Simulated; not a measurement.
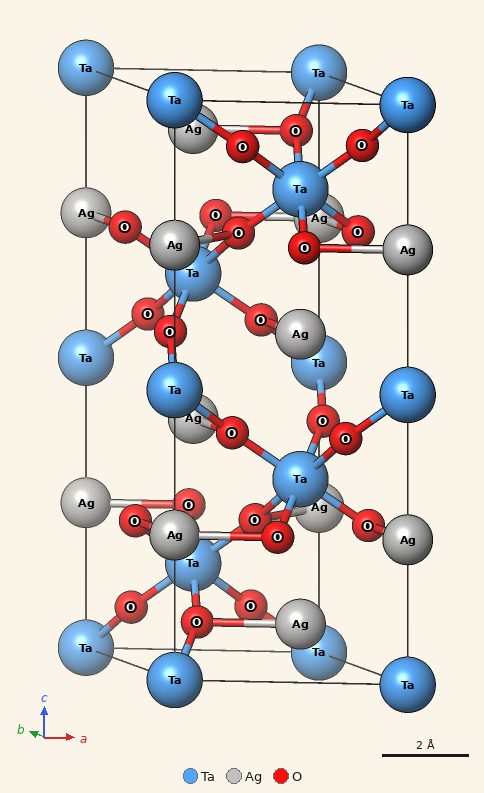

Shown here is a ball-and-stick view of the crystal, taken slightly off an axis. The wireframe shows the conventional unit cell.

TaAgO₃, space group R-3c (No. 167), a = 5.522 Å, b = 5.522 Å, c = 13.761 Å, α = 90.00°, β = 90.00°, γ = 120.00°. It goes back to a structure listed in the Materials Project. Earlier steps of the study may have refined or changed the cell and positions. It went into a calculation with the program.

This one geometry was computed with an electronic-structure code (DFT, plane waves, PAW) at six levels of theory: PBE with spin-orbit coupling, HSE06, Hartree-Fock, PBE0, LDA and PBE. It was relaxed beforehand with r2SCAN.

**Which level gives the highest pressure at this volume, and what does that say about its equilibrium volume?**

Highest: PBE with spin-orbit coupling (5.6 GPa) and PBE (5.9 GPa), which points to the largest equilibrium volume. Lowest, with the smallest volume: LDA (-7.0 GPa). Levels within 0.5 GPa of each other can't be told apart.

**How does the band gap change with the level of theory?**

LDA: a gap of 1.82 eV, indirect; PBE with spin-orbit coupling: a gap of 1.92 eV, indirect, though the smallest direct gap is only 8 meV larger; PBE: a gap of 1.97 eV, indirect; HSE06: a gap of 3.41 eV, indirect; PBE0: a gap of 4.16 eV, indirect; Hartree-Fock: a gap of 12.02 eV, indirect.

**Collect the results in a table.**

| level | cutoff (eV) | k-mesh of the run's cell | gap (eV) | pressure (GPa) |
| --- | --- | --- | --- | --- |
| PBE with spin-orbit coupling | 420 | 6×6×6 | 1.92 | 5.6 |
| HSE06 | 420 | 4×4×4 | 3.41 | -0.2 |
| Hartree-Fock | 420 | 4×4×4 | 12.02 | 3.1 |
| PBE0 | 420 | 4×4×4 | 4.16 | -0.3 |
| LDA | 420 | 6×6×6 | 1.82 | -7.0 |
| PBE | 420 | 6×6×6 | 1.97 | 5.9 |

Gaps are taken on the k-mesh, the band path or extra points of each run.

Cost: 6 timed runs behind this (inputs of 10 atoms) took 7 s to 1.9 min of wall time each (median 55 s), on 2 threads of AMD EPYC 7R13 (Zen 3), plus one NVIDIA H100 GPU for 4 of the runs. Of these: LDA single point, 7 s on 2 threads; PBE band structure, 11 s on 2 threads; PBE0 single point, 82 s on one NVIDIA H100 GPU, with 2 threads; HSE06 single point, 1.9 min on one NVIDIA H100 GPU, with 2 threads. Each time covers all that its run computed. The hosts were shared, and the program was a development build.
